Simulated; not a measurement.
**InSb (slab): density, localisation and related maps**

The calculation's input:

```
crystal:
  lattice:
    - [9.3830948359, 0.0, 0.0]
    - [0.0, 6.634849987, 0.0]
    - [0.0, 0.0, 20.6915474179]
  atoms:
    - { symbol: In, position: [0.25, 0.5, 0.3866313059] }
    - { symbol: In, position: [0.75, 0.5, 0.3866313059] }
    - { symbol: Sb, position: [0.5, 0.25, 0.3866313059] }
    - { symbol: Sb, position: [0.0, 0.25, 0.3866313059] }
    - { symbol: In, position: [0.5, 0.0, 0.5] }
    - { symbol: In, position: [0.0, 0.0, 0.5] }
    - { symbol: Sb, position: [0.75, 0.75, 0.5] }
    - { symbol: Sb, position: [0.25, 0.75, 0.5] }
    - { symbol: In, position: [0.75, 0.5, 0.6133686941] }
    - { symbol: In, position: [0.25, 0.5, 0.6133686941] }
    - { symbol: Sb, position: [0.0, 0.25, 0.6133686941] }
    - { symbol: Sb, position: [0.5, 0.25, 0.6133686941] }
basis:
  ecutwfc: 420
kpoints:
  mp_grid: { grid: [2, 3, 1] }
hamiltonian:
  xc: pbe
scf:
  occupations: { method: gaussian, width: 0.1 }
output:
  forces: true
  eigenvalues: true
  write_density: true
  write_potential: true
  elf: true
  volumetric_format: npy
relax:
  adjacent_minimum: "off"
  f_tol: 0.03
  max_steps: 70
  constraints: [{ sites: [0, 1, 2, 3] }]
efield:
  axis: 3
  dipole_correction: true
  ramp_width: 0.04
```

Launched as:

```sh
dft run input.yaml --threads 4 --pin off --max-ram 10240MiB --backend cpu --events-out ev --progress --plain --runs-dir out
```

The fields are those of the run's last geometry, not of the input's.

Relaxed with some atoms or directions held in place (force components of up to 0.7 eV/Å remain).

Theory: DFT PBE, scalar-relativistic, plane waves, PAW.

Core electrons are frozen (PAW), and the valence fields are smoothed inside the atomic spheres.

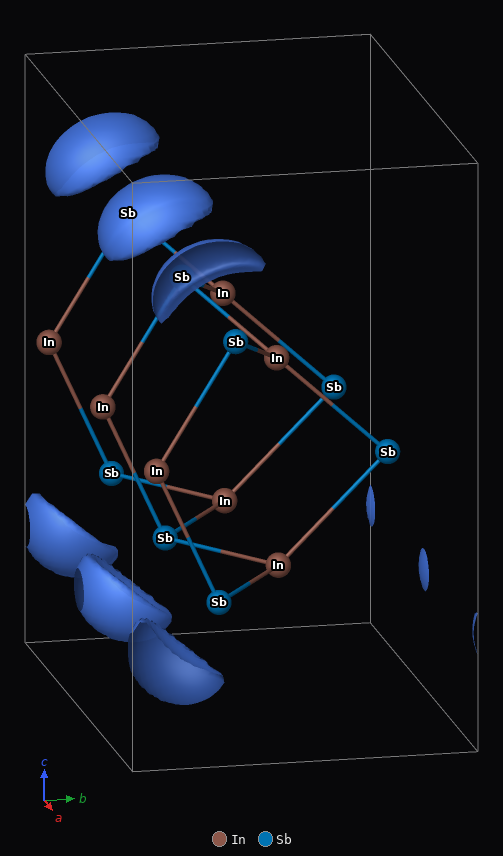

Figure 1. Isosurface of the electron localisation function at 0.75 (blue), seen slightly off an axis. Only the valence region is drawn (cores and ρ < 0.01 e/Å³ removed). Sticks mark near contacts.

### Describe the localisation domains.

At this value the surface marks out four lobes on Sb, pointing away from the bonds (lone pairs), counted in one cell of 12 atoms. Counts are for one cell; the picture repeats the cell along the surface. Along the contacts the grid gives the following. In–Sb (2.87 Å): the ELF is about 0.60 at the midpoint. In–Sb (2.93 Å): the ELF peaks at about 0.65 between the atoms.

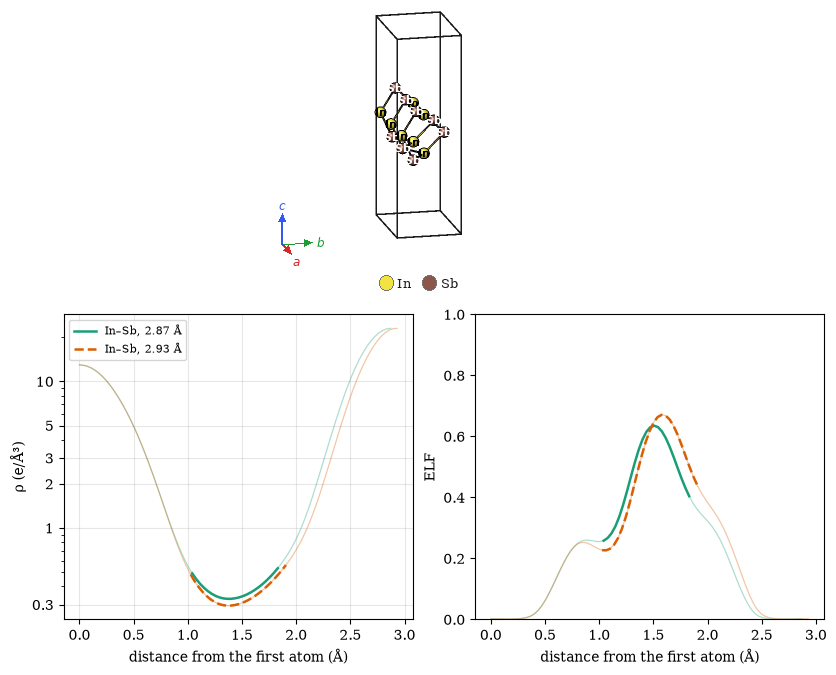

Figure 2. Valence pseudo-density and electron localisation function along straight lines between neighbouring atoms. Thin, pale parts lie inside the atomic spheres. The structure is drawn too.

### Compare the contacts.

In–Sb (2.87 Å): ρ at the midpoint is about 0.33 e/Å³; the ELF is about 0.60 at the midpoint.
In–Sb (2.93 Å): ρ at the midpoint is about 0.3 e/Å³; the ELF peaks at about 0.65 between the atoms.

Time and hardware: a run of the PBE relaxation behind this (12 atoms in its input) took 1.9 min of wall time on 4 threads of Arm Neoverse V2, with a peak memory of 2.2 GiB. The host was shared, and the program was a development build.
